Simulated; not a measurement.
Run report: Hf₂S, geometry relaxation (part 1 of 2)

System: Hf₂S (6 atoms in the cell).
Method: DFT PBE, scalar-relativistic, plane waves, PAW, no spin polarisation.

The structure derives from a Materials Project entry. Figures and captions count atoms from 1; the log counts them from 0 in places.

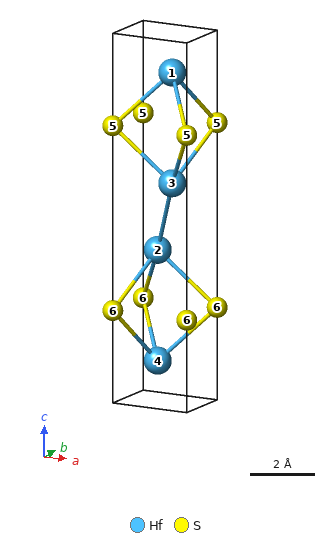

Fig. 1: The input geometry (ball-and-stick view of the cell of the calculation, seen slightly off an axis; atoms are numbered from 1 in the order of the input). Near neighbours in the crystal (not all of them lie inside the picture): Hf has 3 Hf at 3.05 Å and 3 S at 2.62 Å; S has 6 Hf at 2.62 Å.

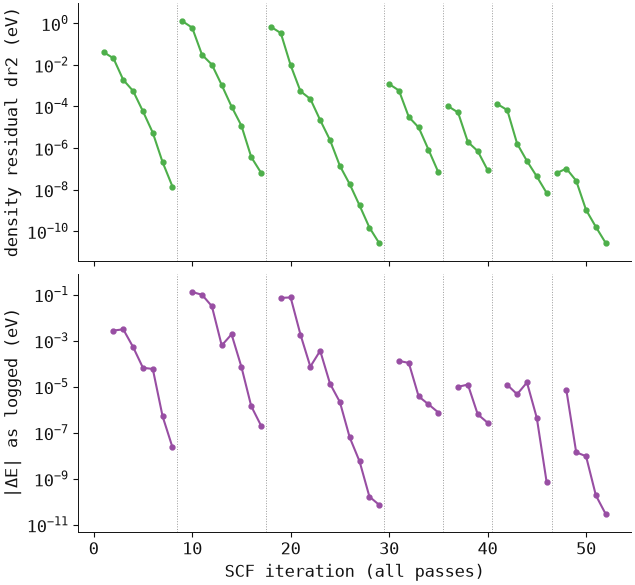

Fig. 2: Convergence of the self-consistent field: density residual dr2 and size of the energy change against the SCF iteration. The dotted lines part the SCF passes of the relaxation: geometry steps, rejected trials and re-solves on a re-selected basis. The 7 passes take 5 to 12 iterations each, 52 in all.

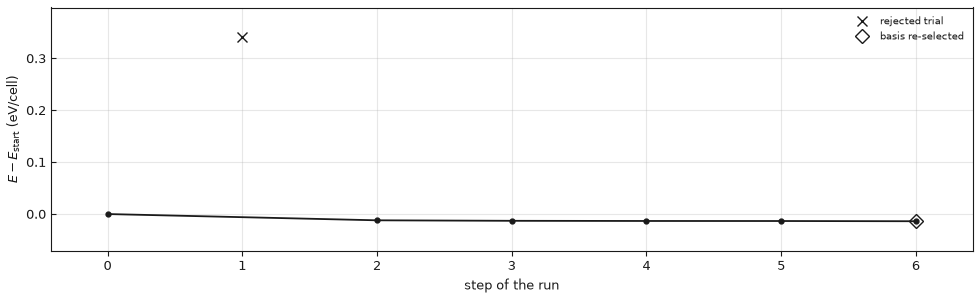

Fig. 3: Progress of the relaxation, step by step (the first geometry is step 0 here and step 1 in the log).

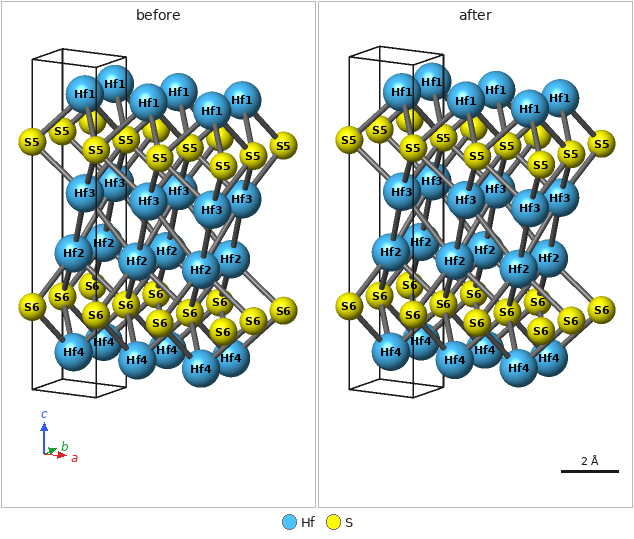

Fig. 4: Before (left) and after (right) the relaxation, at one scale (ball-and-stick view of the cell of the calculation, repeated 3 × 2 × 1, seen slightly off an axis). The largest moves relative to the cell, 0.005 Å, are those of Hf1, Hf2, Hf3 and Hf4. S stays in place. The drawn cell changes as follows: a = b 3.374 → 3.388 Å (+0.4 %), c 11.717 → 11.805 Å (+0.7 %); the volume changes by +1.6 %. Among the contacts that change: Hf1–Hf4 3.051 → 3.077 Å, Hf1–S5 2.622 → 2.634 Å. The space group stays P6_3/mmc (No. 194). The energy falls by 13.4 meV per cell of the calculation in 5 geometry steps. Largest force component: 0.086 eV/Å at the start, 0.0019 eV/Å at the end. The pressure goes from 2.19 to −0.03 GPa. The line search rejected the trial step at point 1 (counted from 0) and went back. A last SCF at the same geometry on a re-selected plane-wave basis shifts the energy by −0.4 meV per cell of the calculation. (Atoms are counted from 1 in the order of the input.)

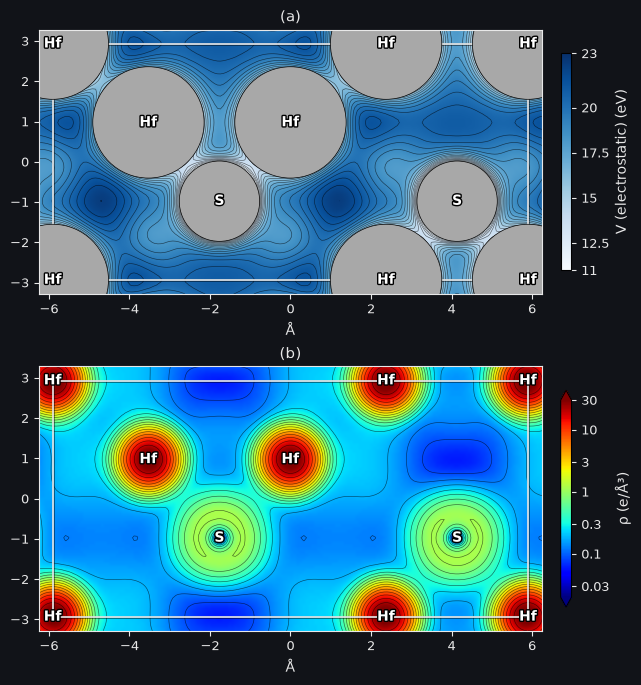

Fig. 5: (a) electrostatic potential (local pseudopotential plus Hartree) felt by an electron; (b) valence pseudo-density on the (110) plane of the conventional cell. Grey discs, where drawn, cover atomic cores. Atoms in the plane: Hf and S. Hf–S (2.63 Å): ρ is about 0.35 e/Å³ halfway. Hf–Hf (3.08 Å): ρ is about 0.21 e/Å³ halfway. Away from the nuclei the density in this plane falls to 0.06 e/Å³ at its lowest. Outside the cores the potential energy rises away from the atoms and is highest about 2.3 Å from the nearest atoms; outside the discs it spans about 11 eV, and its zero is arbitrary. The plotted fields are those of the smooth pseudo-waves, so they aren't physical inside the PAW spheres.

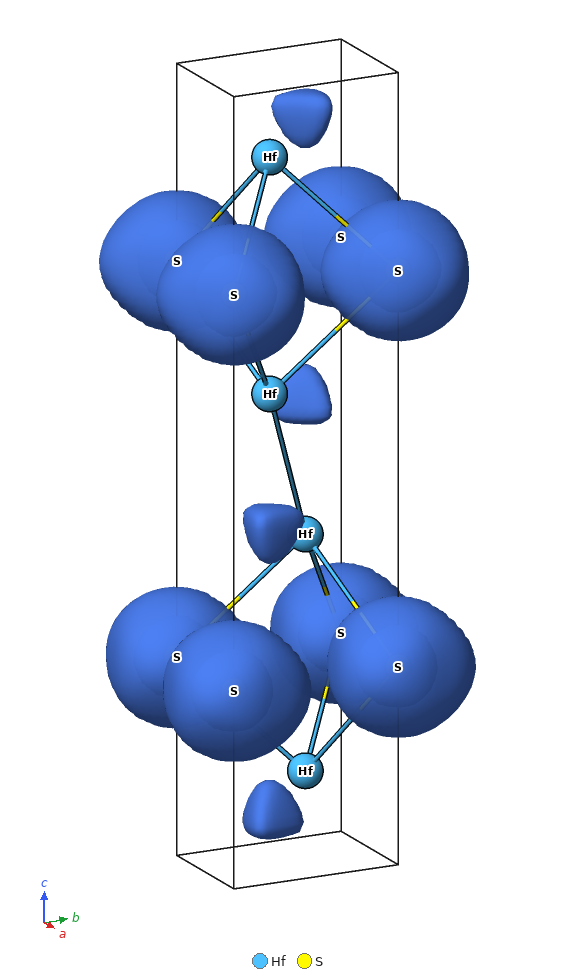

Fig. 6: Isosurface of the ELF at 0.75 (blue), seen slightly off an axis. Only the valence region is drawn (cores and ρ < 0.01 e/Å³ removed). Sticks mark near contacts. The outline is the cell set on symmetry axes. Along the contacts the grid gives the following. Hf–S (2.63 Å): the ELF is about 0.30 at the midpoint (no shared pair; the contact is polar). Hf–Hf (3.08 Å): the ELF is about 0.25 at the midpoint (no shared electron pair).

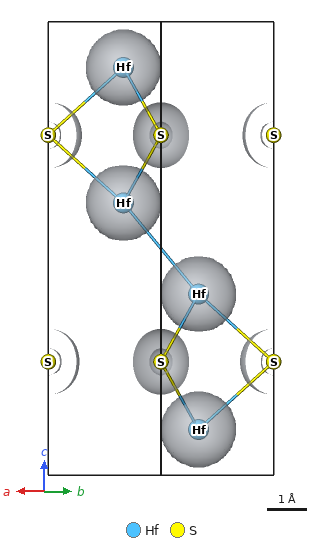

Fig. 7: Isosurface of the valence charge density (pseudo) at 0.8 e/Å³ (grey), seen along [110]. Sticks mark near contacts. The outline is the cell set on symmetry axes. At this value the density breaks into separate islands; it holds about 80 % of the electrons treated as valence (semicore included). It is pinched off along the Hf–S (2.63 Å) and Hf–Hf (3.08 Å) contacts. On the grid the lowest density along these lines, outside the cores, is 0.35 e/Å³ (Hf–S, 2.63 Å) and 0.21 e/Å³ (Hf–Hf, 3.08 Å).

The input that produced these results follows, with the program's output.

### Input
```yaml
crystal:
  lattice:
    - [3.3742737662, 0.0, 0.0]
    - [-1.6871368831, 2.9222068008, 0.0]
    - [0.0, 0.0, 11.71740703]
  atoms:
    - { symbol: Hf, position: [0.66666667, 0.33333333, 0.89981164] }
    - { symbol: Hf, position: [0.33333333, 0.66666667, 0.39981164] }
    - { symbol: Hf, position: [0.66666667, 0.33333333, 0.60018836] }
    - { symbol: Hf, position: [0.33333333, 0.66666667, 0.10018836] }
    - { symbol: S, position: [0.0, 0.0, 0.75] }
    - { symbol: S, position: [0.0, 0.0, 0.25] }
basis:
  ecutwfc: 420
kpoints:
  mp_grid: { grid: [12, 12, 4] }
hamiltonian:
  xc: pbe
scf:
  occupations: { method: gaussian, width: 0.1 }
output:
  forces: true
  stress: true
  eigenvalues: true
  write_density: true
  write_potential: true
  elf: true
  volumetric_format: npy
relax:
  adjacent_minimum: "off"
  f_tol: 0.005
  max_steps: 80
  cell: { stress_tol: 0.05 }
```

Command:
```bash
dft run input.yaml --threads 1 --pin off --max-ram 2560MiB --backend cpu --events-out ev --progress --plain --runs-dir out
```

### What the program printed
```
Engine: dft, x86_64-unknown-linux-gnu
Pseudopotentials: kind: paw
Pseudopotential: Hf, paw, valence charge 26, recommended cutoff 420 eV (normal), Hf.paw
Pseudopotential: S, paw, valence charge 6, recommended cutoff 420 eV (normal), S.paw
Functional definition: PBE
  parameter kappa = 0.804
  parameter beta = 0.06672455060314922
  exchange = pbe_x(kappa = kappa, mu = beta*pi^2/3)
  correlation = pbe_c(beta = beta)
Crystal: 6 atoms, lattice volume = 115.537 Å³
Basis set: ecut = 420 eV, 2271 PW (Γ), exchange–correlation on 48×48×160 points (8 copies of the dense FFT grid, shifted against one another)
Bands: 70, of which v1, the nominal top of the filled ones, is band 58 counted from 1 (57 counted from 0)
Symmetry: 24 space group operations
Space group: P63/mmc (ITA 194), of the structure as read, at distance tolerance 4.9e-5 Å
k-points: 57 of 576
Non-local potential: Hf, projectors of the file, l = 0: 3, l = 1: 2, l = 2: 2, l = 3: 3
Non-local potential: S, projectors of the file, l = 0: 2, l = 1: 2, l = 2: 2
PAW form: soft (Blöchl's): semilocal exchange-correlation on the pseudo side does not see the compensation charge
PAW one-centre angular grid: Hf, 590 points (default); XC on 64 Gauss nodes
PAW one-centre angular grid: S, 110 points (default); XC on 64 Gauss nodes
Initial density: superposition of atomic densities (neutral atoms: chi_scale 0, normalization atom), corrected by the library's trained network
Initial wavefunctions: pseudopotential atomic-orbital guess
Functional: x = pbe(κ = 0.804, μ = 0.2195149727645171), c = pbe(β = 0.06672455060314922)
SCF iter   1: F=—  HF=-64695.716832 eV  |F-HF|=—  |Δ(HF+E_count)|=         —  Δρ=4.99e-3  dr2=4.09e-2  ethr=1.77e-3  ⟨swp⟩=5.1  Hψ=12849  notcnv=0  defer=14
preconditioner: auto → Kerker (q_TF=auto, 2.730 Å⁻¹)  [metal: Δε(μ)=0.008 eV  Ē_g=17.102 eV  σ=0.100 eV  W_gap=0.05  n_scr=52 (ndim 8)  ℏωp=35.9 eV  f_vac=0.000  D(μ)=2.92/eV (n_scr^D=6)]
SCF iter   2: F=—  HF=-64695.714115 eV  |F-HF|=—  |Δ(HF+E_count)|=   2.72e-3  Δρ=3.23e-3  dr2=2.09e-2  ethr=3.52e-5  ⟨swp⟩=2.0  Hψ=4892  notcnv=0  defer=18
SCF iter   3: F=—  HF=-64695.711021 eV  |F-HF|=—  |Δ(HF+E_count)|=   3.09e-3  Δρ=7.40e-4  dr2=1.90e-3  ethr=1.80e-5  ⟨swp⟩=2.0  Hψ=6100  notcnv=0  defer=18
SCF iter   4: F=—  HF=-64695.710497 eV  |F-HF|=—  |Δ(HF+E_count)|=   5.24e-4  Δρ=5.05e-4  dr2=5.56e-4  ethr=1.64e-6  ⟨swp⟩=2.0  Hψ=5981  notcnv=0  defer=18
SCF iter   5: F=—  HF=-64695.710431 eV  |F-HF|=—  |Δ(HF+E_count)|=   6.59e-5  Δρ=2.14e-4  dr2=5.85e-5  ethr=4.80e-7  ⟨swp⟩=2.0  Hψ=5986  notcnv=0  defer=18
SCF iter   6: F=—  HF=-64695.710490 eV  |F-HF|=—  |Δ(HF+E_count)|=   5.86e-5  Δρ=5.74e-5  dr2=5.44e-6  ethr=5.04e-8  ⟨swp⟩=2.0  Hψ=5792  notcnv=0  defer=18
SCF iter   7: F=—  HF=-64695.710490 eV  |F-HF|=—  |Δ(HF+E_count)|=   5.07e-7  Δρ=1.21e-5  dr2=2.06e-7  ethr=4.69e-9  ⟨swp⟩=2.0  Hψ=6124  notcnv=0  defer=18
SCF iter   8: F=-64695.710490 eV  HF=-64695.710490 eV  |F-HF|=8.99e-9  |Δ(HF+E_count)|=   2.32e-8  Δρ=3.59e-6  dr2=1.40e-8  ethr=8.62e-11  ⟨swp⟩=13.1  Hψ=31089  notcnv=0
SCF 1 converged in 8 iterations: F = -64695.710490 eV  dr2 = 1.40e-8
  greatest PAW one-centre occupation: 0.998 electrons in one spin orbital (limit 2), on the Hf atom at site 3 (counted from 0), in its partial waves of l = 0
relax step   1: F+E_penalty+E_count = -64695.71049012 eV  Δ(F+E_penalty+E_count) = +0.000e0 eV  max|allowed force component| = 8.634e-2 eV/Å  Δτ_max = 0.0000 Å  P = +2.187 GPa  Ω = 115.537 Å³  (8 SCF iters, dr2 threshold 1.00e-7 eV, accepted)
Crystal: 6 atoms, lattice volume = 124.957 Å³
Basis set: ecut = 420 eV, 2453 PW (Γ), exchange–correlation on 48×48×160 points (8 copies of the dense FFT grid, shifted against one another)
Initial density: handed on by an earlier stage of this run
Initial wavefunctions: those handed on with the density
iter 1 solved again at ethr=1.08e-3 eV; its pass at ethr=3.10e-3 eV (dr2=1.25e0 eV) is discarded
SCF iter   1: F=—  HF=-64695.629564 eV  |F-HF|=—  |Δ(HF+E_count)|=         —  Δρ=1.43e-2  dr2=1.27e0  ethr=1.08e-3  ⟨swp⟩=1.4  Hψ=19108  notcnv=0
preconditioner: auto → Kerker (q_TF=auto, 2.695 Å⁻¹)  [metal: Δε(μ)=0.040 eV  Ē_g=17.092 eV  σ=0.100 eV  W_gap=0.22  n_scr=52 (ndim 8)  ℏωp=34.5 eV  f_vac=0.000  D(μ)=2.61/eV (n_scr^D=6)]
SCF iter   2: F=—  HF=-64695.500640 eV  |F-HF|=—  |Δ(HF+E_count)|=   1.29e-1  Δρ=9.18e-3  dr2=6.15e-1  ethr=1.08e-3  ⟨swp⟩=2.0  Hψ=4661  notcnv=0
SCF iter   3: F=—  HF=-64695.403106 eV  |F-HF|=—  |Δ(HF+E_count)|=   9.75e-2  Δρ=3.50e-3  dr2=3.05e-2  ethr=5.30e-4  ⟨swp⟩=3.1  Hψ=7635  notcnv=0  defer=1
SCF iter   4: F=—  HF=-64695.371873 eV  |F-HF|=—  |Δ(HF+E_count)|=   3.12e-2  Δρ=2.25e-3  dr2=1.03e-2  ethr=2.63e-5  ⟨swp⟩=2.0  Hψ=7301  notcnv=0  defer=5
SCF iter   5: F=—  HF=-64695.371256 eV  |F-HF|=—  |Δ(HF+E_count)|=   6.17e-4  Δρ=1.02e-3  dr2=1.07e-3  ethr=8.90e-6  ⟨swp⟩=2.0  Hψ=7016  notcnv=0  defer=5
SCF iter   6: F=—  HF=-64695.369382 eV  |F-HF|=—  |Δ(HF+E_count)|=   1.87e-3  Δρ=2.62e-4  dr2=9.89e-5  ethr=9.21e-7  ⟨swp⟩=2.0  Hψ=7010  notcnv=0  defer=5
SCF iter   7: F=—  HF=-64695.369310 eV  |F-HF|=—  |Δ(HF+E_count)|=   7.22e-5  Δρ=1.00e-4  dr2=1.19e-5  ethr=8.53e-8  ⟨swp⟩=2.0  Hψ=5973  notcnv=0  defer=5
SCF iter   8: F=—  HF=-64695.369308 eV  |F-HF|=—  |Δ(HF+E_count)|=   1.41e-6  Δρ=1.59e-5  dr2=3.67e-7  ethr=5.17e-10  ⟨swp⟩=13.1  Hψ=36851  notcnv=0
SCF iter   9: F=-64695.369308 eV  HF=-64695.369308 eV  |F-HF|=2.90e-8  |Δ(HF+E_count)|=   2.01e-7  Δρ=8.01e-6  dr2=6.40e-8  ethr=3.17e-10  ⟨swp⟩=10.1  Hψ=35116  notcnv=0
SCF 2 converged in 9 iterations: F = -64695.369308 eV  dr2 = 6.40e-8
relax step   2: F+E_penalty+E_count = -64695.36930817 eV  Δ(F+E_penalty+E_count) = +3.412e-1 eV  max|allowed force component| = 8.867e-1 eV/Å  Δτ_max = 0.0867 Å  P = -7.078 GPa  Ω = 124.957 Å³  energy of the carried Pulay correction = -2.141e-3 eV  (9 SCF iters, dr2 threshold 6.00e-7 eV, rejected (line search))
Crystal: 6 atoms, lattice volume = 117.324 Å³
Basis set: ecut = 420 eV, 2331 PW (Γ), exchange–correlation on 48×48×160 points (8 copies of the dense FFT grid, shifted against one another)
iter 1 solved again at ethr=5.75e-4 eV; its pass at ethr=3.10e-3 eV (dr2=6.68e-1 eV) is discarded
SCF iter   1: F=—  HF=-64695.871000 eV  |F-HF|=—  |Δ(HF+E_count)|=         —  Δρ=1.15e-2  dr2=6.74e-1  ethr=5.75e-4  ⟨swp⟩=1.4  Hψ=17886  notcnv=0
preconditioner: auto → Kerker (q_TF=auto, 2.723 Å⁻¹)  [metal: Δε(μ)=0.005 eV  Ē_g=17.084 eV  σ=0.100 eV  W_gap=0.03  n_scr=52 (ndim 8)  ℏωp=35.6 eV  f_vac=0.000  D(μ)=2.73/eV (n_scr^D=6)]
SCF iter   2: F=—  HF=-64695.799401 eV  |F-HF|=—  |Δ(HF+E_count)|=   7.16e-2  Δρ=7.35e-3  dr2=3.39e-1  ethr=5.75e-4  ⟨swp⟩=2.0  Hψ=4651  notcnv=0
SCF iter   3: F=—  HF=-64695.724639 eV  |F-HF|=—  |Δ(HF+E_count)|=   7.48e-2  Δρ=1.88e-3  dr2=9.59e-3  ethr=2.92e-4  ⟨swp⟩=2.5  Hψ=5479  notcnv=0  defer=2
SCF iter   4: F=—  HF=-64695.722831 eV  |F-HF|=—  |Δ(HF+E_count)|=   1.81e-3  Δρ=5.56e-4  dr2=5.37e-4  ethr=8.27e-6  ⟨swp⟩=2.9  Hψ=7122  notcnv=0  defer=5
SCF iter   5: F=—  HF=-64695.722905 eV  |F-HF|=—  |Δ(HF+E_count)|=   7.39e-5  Δρ=4.67e-4  dr2=2.30e-4  ethr=4.63e-7  ⟨swp⟩=2.1  Hψ=7008  notcnv=0  defer=5
SCF iter   6: F=—  HF=-64695.722544 eV  |F-HF|=—  |Δ(HF+E_count)|=   3.62e-4  Δρ=1.42e-4  dr2=2.21e-5  ethr=1.99e-7  ⟨swp⟩=2.0  Hψ=6998  notcnv=0  defer=5
SCF iter   7: F=—  HF=-64695.722557 eV  |F-HF|=—  |Δ(HF+E_count)|=   1.34e-5  Δρ=4.44e-5  dr2=2.41e-6  ethr=1.90e-8  ⟨swp⟩=2.0  Hψ=6994  notcnv=0  defer=5
SCF iter   8: F=—  HF=-64695.722559 eV  |F-HF|=—  |Δ(HF+E_count)|=   2.15e-6  Δρ=9.75e-6  dr2=1.39e-7  ethr=2.08e-9  ⟨swp⟩=2.0  Hψ=6082  notcnv=0  defer=5
SCF iter   9: F=—  HF=-64695.722559 eV  |F-HF|=—  |Δ(HF+E_count)|=   6.21e-8  Δρ=3.68e-6  dr2=1.83e-8  ethr=1.20e-10  ⟨swp⟩=2.0  Hψ=6998  notcnv=0  defer=5
SCF iter  10: F=—  HF=-64695.722559 eV  |F-HF|=—  |Δ(HF+E_count)|=   5.67e-9  Δρ=1.26e-6  dr2=1.73e-9  ethr=1.57e-11  ⟨swp⟩=2.0  Hψ=6082  notcnv=0  defer=5
SCF iter  11: F=—  HF=-64695.722559 eV  |F-HF|=—  |Δ(HF+E_count)|=  1.67e-10  Δρ=3.56e-7  dr2=1.50e-10  ethr=1.49e-12  ⟨swp⟩=2.0  Hψ=6735  notcnv=0  defer=5
SCF iter  12: F=-64695.722559 eV  HF=-64695.722559 eV  |F-HF|=1.46e-11  |Δ(HF+E_count)|=  7.28e-11  Δρ=1.23e-7  dr2=2.63e-11  ethr=1.00e-12  ⟨swp⟩=10.3  Hψ=21958  notcnv=0
SCF 3 converged in 12 iterations: F = -64695.722559 eV  dr2 = 2.63e-11
relax step   3: F+E_penalty+E_count = -64695.72255921 eV  Δ(F+E_penalty+E_count) = -1.207e-2 eV  max|allowed force component| = 9.295e-2 eV/Å  Δτ_max = 0.0124 Å  P = +0.010 GPa  Ω = 117.324 Å³  energy of the carried Pulay correction = -4.194e-4 eV  (12 SCF iters, accepted)
Crystal: 6 atoms, lattice volume = 117.265 Å³
Basis set: ecut = 420 eV, 2319 PW (Γ), exchange–correlation on 48×48×160 points (8 copies of the dense FFT grid, shifted against one another)
iter 1 solved again at ethr=1.05e-6 eV; its pass at ethr=3.10e-3 eV (dr2=1.21e-3 eV) is discarded
SCF iter   1: F=—  HF=-64695.723760 eV  |F-HF|=—  |Δ(HF+E_count)|=         —  Δρ=5.38e-4  dr2=1.20e-3  ethr=1.05e-6  ⟨swp⟩=2.0  Hψ=13999  notcnv=0
preconditioner: auto → Kerker (q_TF=auto, 2.723 Å⁻¹)  [metal: Δε(μ)=0.020 eV  Ē_g=17.092 eV  σ=0.100 eV  W_gap=0.11  n_scr=52 (ndim 8)  ℏωp=35.6 eV  f_vac=0.000  D(μ)=3.00/eV (n_scr^D=14)]
SCF iter   2: F=—  HF=-64695.723629 eV  |F-HF|=—  |Δ(HF+E_count)|=   1.31e-4  Δρ=3.34e-4  dr2=5.85e-4  ethr=1.03e-6  ⟨swp⟩=1.0  Hψ=3991  notcnv=0
SCF iter   3: F=—  HF=-64695.723523 eV  |F-HF|=—  |Δ(HF+E_count)|=   1.07e-4  Δρ=1.01e-4  dr2=3.12e-5  ethr=5.04e-7  ⟨swp⟩=2.5  Hψ=6475  notcnv=0
SCF iter   4: F=—  HF=-64695.723526 eV  |F-HF|=—  |Δ(HF+E_count)|=   3.77e-6  Δρ=7.85e-5  dr2=9.81e-6  ethr=2.69e-8  ⟨swp⟩=2.0  Hψ=7077  notcnv=0
SCF iter   5: F=—  HF=-64695.723525 eV  |F-HF|=—  |Δ(HF+E_count)|=   1.71e-6  Δρ=2.67e-5  dr2=8.33e-7  ethr=8.46e-9  ⟨swp⟩=2.0  Hψ=7299  notcnv=0
SCF iter   6: F=-64695.723524 eV  HF=-64695.723524 eV  |F-HF|=1.96e-9  |Δ(HF+E_count)|=   7.53e-7  Δρ=6.86e-6  dr2=6.85e-8  ethr=4.66e-10  ⟨swp⟩=10.5  Hψ=34879  notcnv=0
SCF 4 converged in 6 iterations: F = -64695.723524 eV  dr2 = 6.85e-8
```

A run of the PBE cell relaxation behind this (6 atoms in its input) took 4.1 min (wall time) on one thread of Intel Xeon Platinum 8175M (Skylake/Cascade Lake). The host was shared with other jobs. The program was a development build.
